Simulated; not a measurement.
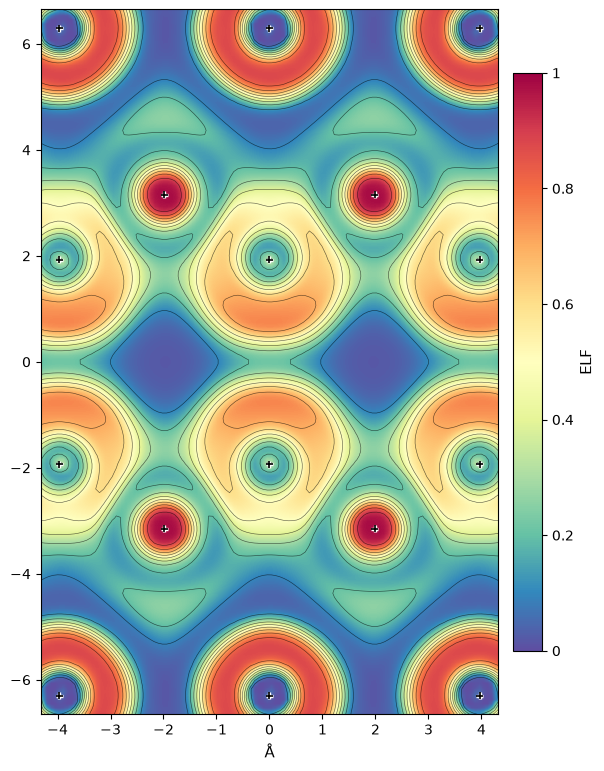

The electron localisation function on a plane through atoms (crosses mark nuclei in the plane).

These are results of DFT PBE, scalar-relativistic, plane waves, PAW, not measurements.

Candidates:
A. Al4Ni4H (slab), a = 2.89 Å, b = 4.09 Å, c = 25.14 Å, α = 90.00°, β = 90.00°, γ = 90.00°. Relaxed with some atoms held in place (force components of up to 0.6 eV/Å remain on those); computed without spin polarisation.
B. AlNi, a = 2.89 Å, b = 2.89 Å, c = 2.89 Å, α = 90.00°, β = 90.00°, γ = 90.00°. Space group Pm-3m; computed without spin polarisation.
C. BaCo2As2, a = 3.97 Å, b = 3.97 Å, c = 12.60 Å, α = 90.00°, β = 90.00°, γ = 90.00°. Space group I4/mmm; a structure from a database of computed crystals, not necessarily the ambient phase; spin-polarised.

Which system is this?

Candidate C: BaCo2As2 on the (100) plane of the conventional cell, which holds Ba, Co and As. Co–As (2.33 Å): the ELF is about 0.45 at the midpoint.

Time and hardware: 3 timed runs behind this (inputs of 2 to 9 atoms) needed 9.8 s to 8 min of wall time each, on 1 to 2 threads of various Arm Neoverse and Intel Xeon processors. The hosts were shared with other jobs. The program was a development build.
